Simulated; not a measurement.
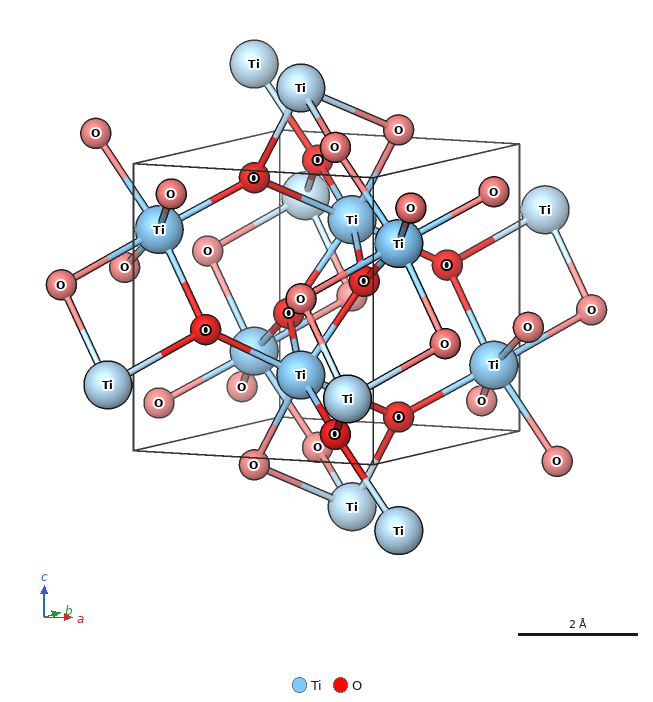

**Figure 1.** The structure (ball-and-stick view of the cell of the calculation, seen at an oblique angle; neighbours outside the cell are drawn fainter). Near neighbours in the crystal (not all of them lie inside the picture): Ti has 6 O at 1.87 to 2.09 Å; O has 3 Ti at 1.87 to 2.09 Å.

## TiO₂: band-structure calculation

- system: TiO₂ (Pbcn, 12 atoms in the cell)
- method: DFT, r2SCAN+rVV10, plane waves, PAW, no spin polarisation

The structure derives from a Materials Project entry. The geometry comes from this level: r2scan-rvv10.

## Input file
```yaml
crystal:
  lattice:
    - [4.5361085163, 0.0, 0.0]
    - [0.0, 5.498048221, 0.0]
    - [0.0, 0.0, 4.886200728]
  atoms:
    - { symbol: Ti, position: [0.5, 0.67537312, 0.75] }
    - { symbol: Ti, position: [0.0, 0.82462688, 0.25] }
    - { symbol: Ti, position: [0.5, 0.32462688, 0.25] }
    - { symbol: Ti, position: [0.0, 0.17537312, 0.75] }
    - { symbol: O, position: [0.7292193616, 0.6174602623, 0.0806553476] }
    - { symbol: O, position: [0.2292193616, 0.8825397377, 0.9193446524] }
    - { symbol: O, position: [0.7707806384, 0.8825397377, 0.5806553476] }
    - { symbol: O, position: [0.2707806384, 0.6174602623, 0.4193446524] }
    - { symbol: O, position: [0.7292193616, 0.3825397377, 0.5806553476] }
    - { symbol: O, position: [0.2292193616, 0.1174602623, 0.4193446524] }
    - { symbol: O, position: [0.7707806384, 0.1174602623, 0.0806553476] }
    - { symbol: O, position: [0.2707806384, 0.3825397377, 0.9193446524] }
kpoints:
  mp_grid: { grid: [6, 6, 6] }
  band_path:
    path:
      - [0.0, 0.0, 0.0]
      - [0.5, 0.0, 0.0]
      - [0.5, 0.5, 0.0]
      - [0.0, 0.5, 0.0]
      - [0.0, 0.0, 0.5]
      - [0.5, 0.0, 0.5]
      - [0.5, 0.5, 0.5]
      - [0.0, 0.5, 0.5]
    npoints: 1
hamiltonian:
  xc: r2scan
  dispersion: rvv10
scf:
  occupations: { method: fermi_dirac, width: 0.03 }
  n_extra_bands: 7
output:
  forces: true
  stress: true
  eigenvalues: true
```

Run on 4 threads of Arm Neoverse V2, 24 GiB of memory available, shared host.

Run as:
```bash
dft run input.yaml --threads 4 --pin off --max-ram 4608MiB --backend cpu --events-out ev --progress --plain --runs-dir out
```

## What the program printed
```
scf.n_extra_bands = 7 over 48 filled bands (N_el = 96.0): the run solves 55 bands
Engine: dft, aarch64-unknown-linux-gnu
Pseudopotentials: kind: paw
Pseudopotential: Ti, paw, valence charge 12, recommended cutoff 500 eV (meta_gga), Ti.paw
Pseudopotential: O, paw, valence charge 6, recommended cutoff 500 eV (meta_gga), O.paw
Functional definition: r2SCAN+rVV10
  parameter k0 = 0.174
  parameter k1 = 0.065
  parameter a1 = 4.9479
  exchange = r2scan_x(k0 = k0, k1 = k1, a1 = a1)
  correlation = r2scan_c + rvv10(11.95, 0.0093)
Crystal: 12 atoms, lattice volume = 121.861 Å³
Basis set: ecut = 500 eV, 3097 PW (Γ), exchange–correlation on 160×180×160 points (64 copies of the dense FFT grid, shifted against one another)
Bands: 55, of which v1, the nominal top of the filled ones, is band 48 counted from 1 (47 counted from 0)
Symmetry: 8 space group operations
Space group: Pbcn (ITA 60), of the structure as read, at distance tolerance 5.0e-5 Å
k-points: 64 of 216
Non-local potential: Ti, projectors of the file, l = 0: 3, l = 1: 2, l = 2: 3, l = 3: 1
Non-local potential: O, projectors of the file, l = 0: 2, l = 1: 2, l = 2: 1
PAW form: soft (Blöchl's): semilocal exchange-correlation on the pseudo side does not see the compensation charge
rVV10 density: all electrons in the spheres
PAW frozen core: Ti, regenerated for the run's functional (the file was generated under x = pbe(κ = 0.804, μ = 0.2195149727645171), c = pbe(β = 0.06672455060314922))
PAW frozen core: O, regenerated for the run's functional (the file was generated under x = pbe(κ = 0.804, μ = 0.2195149727645171), c = pbe(β = 0.06672455060314922))
PAW one-centre angular grid: Ti, 590 points (default); XC on 160 Gauss nodes
PAW one-centre angular grid: O, 302 points (default); XC on 160 Gauss nodes
Initial density: superposition of atomic densities (neutral atoms: chi_scale 0, normalization atom), corrected by the library's trained network
Initial wavefunctions: pseudopotential atomic-orbital guess
Functional: x = r2scan, c = r2scan + rvv10(b = 11.95, C = 0.0093); τ floored in thin density (d = 2e-4 eV/Å³)
SCF iter   1: F=—  HF=-14580.237863 eV  |F-HF|=—  |Δ(HF+E_count)|=         —  Δρ=2.66e-2  dr2=1.01e0  dr2_τ=7.54e-1  ethr=1.77e-3  ⟨swp⟩=5.1  Hψ=13336  notcnv=0
preconditioner: auto → Resta (q_TF=auto, 2.622 Å⁻¹)  ε∞=7.8  [insulator: Δε(μ)=3.518 eV  Ē_g=10.350 eV  σ=0.030 eV  W_gap=1.00  n_scr=30 (ndim 8)  ℏωp=26.9 eV  f_vac=0.015  D(μ)=0.00/eV (n_scr^D=0)  ε∞_Penn≈7.8]
SCF iter   2: F=—  HF=-14580.294535 eV  |F-HF|=—  |Δ(HF+E_count)|=   5.67e-2  Δρ=1.20e-2  dr2=8.15e-2  dr2_τ=4.99e-2  ethr=1.06e-3  ⟨swp⟩=3.0  Hψ=7490  notcnv=0  defer=128
SCF iter   3: F=—  HF=-14580.284493 eV  |F-HF|=—  |Δ(HF+E_count)|=   1.00e-2  Δρ=4.16e-3  dr2=1.33e-2  dr2_τ=1.09e-3  ethr=8.49e-5  ⟨swp⟩=2.0  Hψ=5760  notcnv=0  defer=128
SCF iter   4: F=—  HF=-14580.283481 eV  |F-HF|=—  |Δ(HF+E_count)|=   1.01e-3  Δρ=1.23e-3  dr2=9.50e-4  dr2_τ=2.12e-4  ethr=1.39e-5  ⟨swp⟩=2.0  Hψ=5248  notcnv=0  defer=128
SCF iter   5: F=—  HF=-14580.283652 eV  |F-HF|=—  |Δ(HF+E_count)|=   1.71e-4  Δρ=2.04e-4  dr2=6.57e-5  dr2_τ=3.30e-6  ethr=9.89e-7  ⟨swp⟩=2.2  Hψ=5152  notcnv=0  defer=128
SCF iter   6: F=—  HF=-14580.283654 eV  |F-HF|=—  |Δ(HF+E_count)|=   1.63e-6  Δρ=4.90e-5  dr2=3.55e-6  dr2_τ=2.07e-7  ethr=6.85e-8  ⟨swp⟩=2.7  Hψ=6783  notcnv=0  defer=128
SCF iter   7: F=—  HF=-14580.283654 eV  |F-HF|=—  |Δ(HF+E_count)|=   1.57e-7  Δρ=1.77e-5  dr2=4.54e-7  dr2_τ=2.06e-8  ethr=3.70e-9  ⟨swp⟩=2.0  Hψ=4918  notcnv=0  defer=128
SCF iter   8: F=-14580.283653 eV  HF=-14580.283653 eV  |F-HF|=8.78e-9  |Δ(HF+E_count)|=   3.01e-8  Δρ=3.18e-6  dr2=1.31e-8  dr2_τ=4.44e-10  ethr=1.04e-10  ⟨swp⟩=10.0  Hψ=13726  notcnv=0
SCF 1 converged in 8 iterations: F = -14580.283653 eV  dr2 = 1.31e-8
  greatest PAW one-centre occupation: 0.999 electrons in one spin orbital (limit 2), on the Ti atom at site 3 (counted from 0), in its partial waves of l = 0
NSCF: frozen V_eff on 8 k-points
SCF converged after 8 iterations
Free energy (F): -14580.283653 eV
Harris-Foulkes:  -14580.283653 eV  (|F-HF|=8.78e-9)
Internal energy: -14580.283653 eV  (E = F + TS)
E sigma→0 (E₀):  -14580.283653 eV
Fermi energy:    10.286121 eV
--- Per-component energies (eV) ---
  E_band       = -839.514208
  E_kinetic    = 2503.731431
  E_local      = -5931.273208  (includes V_loc(G=0)·N_el)
  E_nonlocal   = 384.378125
  E_hartree    = 2247.118250
  E_xc         = -961.248179
  E_vxc        = -1384.934009  (∫ρ·V_xc dr)
  E_paw        = -5495.215951  (= ΣΔE_a)
  E_vpaw       = -996.722317  (= ΣTr[D̂ρ^β])
  E_aug_tail   = 0.006297  (compensation charges beyond the density's cutoff)
  E_vtau       = 91.063995  (kinetic-family band-sum trace: ∫τ·v_τ [+ j·A + Jᵃ·Aᵃ] dr)
  E_ewald      = -7326.511061
  E_core_change = -1.269356  (= ΣΔE_core)
  E_smearing   = -0.000000  (= −TS)
  E_closure    = 0.000000  (closes the sum)
  Σ components = -14580.283653   (vs F -14580.283653, Δ=0.00e0)
--- Forces (eV/Å), atoms counted from 1 ---
  atom   1  Ti     0.00000000     0.00580249     0.00000000
  atom   2  Ti    -0.00000000    -0.00580249     0.00000000
  atom   3  Ti     0.00000000    -0.00580249     0.00000000
  atom   4  Ti     0.00000000     0.00580249     0.00000000
  atom   5  O      0.00096111    -0.00052432     0.00266147
  atom   6  O      0.00096111     0.00052432    -0.00266147
  atom   7  O     -0.00096111     0.00052432     0.00266147
  atom   8  O     -0.00096111    -0.00052432    -0.00266147
  atom   9  O      0.00096111     0.00052432     0.00266147
  atom  10  O      0.00096111    -0.00052432    -0.00266147
  atom  11  O     -0.00096111    -0.00052432     0.00266147
  atom  12  O     -0.00096111     0.00052432    -0.00266147
  max |Σ_I F_I| component: 1.30e-18 eV/Å
--- Stress (GPa, compression-positive) ---
       -0.042050       0.000000       0.000000
        0.000000      -0.024841       0.000000
        0.000000       0.000000      -0.019444
  P = ⅓ Tr σ = -0.0288 GPa (-0.288 kbar)
--- Band table (eV; the first three rows and the last of 64) ---
  k-point 0: bands = ["-49.8007", "-49.7766", "-49.7701", "-49.7636", "-25.1994", "-25.1157", "-25.0946", "-25.0153", "-25.0096", "-25.0012", "-24.9759", "-24.9573", "-24.9021", "-24.8970", "-24.8745", "-24.8700", "-10.1026", "-8.8842", "-8.7212", "-8.5061", "-8.4979", "-8.4502", "-8.2566", "-8.1517", "3.6171", "3.7619", "4.2095", "4.2358", "4.6933", "4.7457", "4.9023", "5.2416", "5.5288", "5.6232", "6.2238", "6.2268", "6.3965", "6.4961", "6.5170", "6.9563", "7.0941", "7.2138", "7.8368", "8.2400", "8.2656", "8.3305", "8.7337", "8.7726", "11.8723", "11.8798", "12.0164", "12.0361", "12.0573", "12.4978", "12.8093"]
  k-point 1: bands = ["-49.7982", "-49.7761", "-49.7705", "-49.7661", "-25.1806", "-25.1328", "-25.0825", "-25.0735", "-24.9789", "-24.9757", "-24.9579", "-24.9512", "-24.9109", "-24.9047", "-24.8876", "-24.8788", "-10.0017", "-8.8848", "-8.7603", "-8.6336", "-8.3935", "-8.3754", "-8.3438", "-8.1879", "3.7276", "4.0050", "4.2014", "4.2230", "4.2512", "4.8094", "5.0298", "5.1699", "5.5072", "5.6168", "6.0865", "6.3526", "6.4255", "6.6268", "6.7233", "6.7344", "7.0989", "7.5331", "7.6946", "7.9178", "8.1183", "8.4071", "8.6238", "8.7308", "11.9543", "11.9872", "12.0087", "12.0541", "12.1711", "12.4402", "12.8073"]
  k-point 2: bands = ["-49.7914", "-49.7749", "-49.7729", "-49.7717", "-25.1537", "-25.1289", "-25.1243", "-25.0519", "-24.9875", "-24.9454", "-24.9453", "-24.9422", "-24.9200", "-24.9175", "-24.9140", "-24.8895", "-9.7230", "-8.9980", "-8.8061", "-8.7413", "-8.4582", "-8.3044", "-8.2858", "-8.2845", "3.8542", "3.8962", "4.2810", "4.2987", "4.6104", "4.6788", "4.9434", "5.1199", "5.4139", "5.7701", "6.0114", "6.1398", "6.5062", "6.6692", "6.8458", "6.8776", "6.9561", "7.2864", "7.6039", "7.9059", "7.9906", "8.4461", "8.5225", "8.5959", "11.9017", "11.9233", "12.1395", "12.1747", "12.5100", "12.6281", "12.7495"]
  k-point 63: bands = ["-49.7777", "-49.7777", "-49.7777", "-49.7777", "-25.1481", "-25.1481", "-25.1481", "-25.1481", "-24.9333", "-24.9333", "-24.9333", "-24.9333", "-24.9006", "-24.9006", "-24.9006", "-24.9006", "-9.0124", "-9.0124", "-9.0124", "-9.0124", "-8.4050", "-8.4050", "-8.4050", "-8.4050", "4.1897", "4.1897", "4.1897", "4.1897", "4.7544", "4.7544", "4.7544", "4.7544", "5.9513", "5.9513", "5.9513", "5.9513", "6.9312", "6.9312", "6.9312", "6.9312", "7.4671", "7.4671", "7.4671", "7.4671", "7.9496", "7.9496", "7.9496", "7.9496", "12.2057", "12.2057", "12.2057", "12.2057", "12.6932", "12.6932", "12.6932"]
```

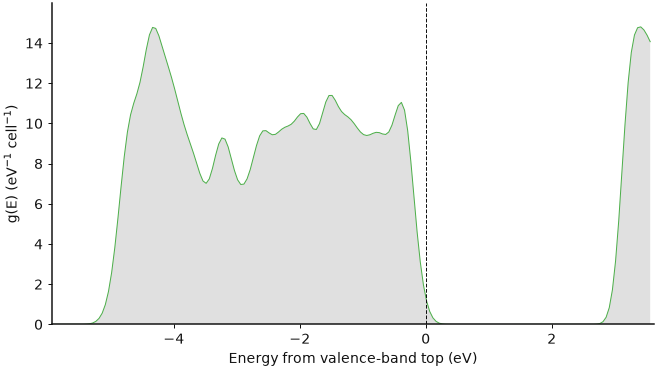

**Figure 2.** Density of states (the curve is built from the levels of the k mesh with Gaussians 0.3 eV wide, which also blur the band edges), with energies from the valence-band top. There is a gap of 3.06 eV on the k-point mesh. The curves stop near 2.1 eV above the Fermi level, where the computed bands end. Small ripples come from the finite k-point mesh.

## Results in brief

```json
{"quantity": "outcome", "value": "converged"}
{"quantity": "space group (tolerance 0.01 Å)", "value": "Pbcn (60)"}
{"quantity": "electrons treated", "value": "96"}
{"quantity": "free energy", "value": "−14580.2837 eV"}
{"quantity": "Fermi energy", "value": "10.286 eV"}
{"quantity": "gap on the k-point mesh", "value": "3.06 eV"}
{"quantity": "pressure", "value": "−0.03 GPa"}
{"quantity": "largest force (length of the vector)", "value": "0.006 eV/Å"}
{"quantity": "wall time", "value": "23 s (CPU time 86 s)"}
{"quantity": "peak memory", "value": "1 GiB"}
```
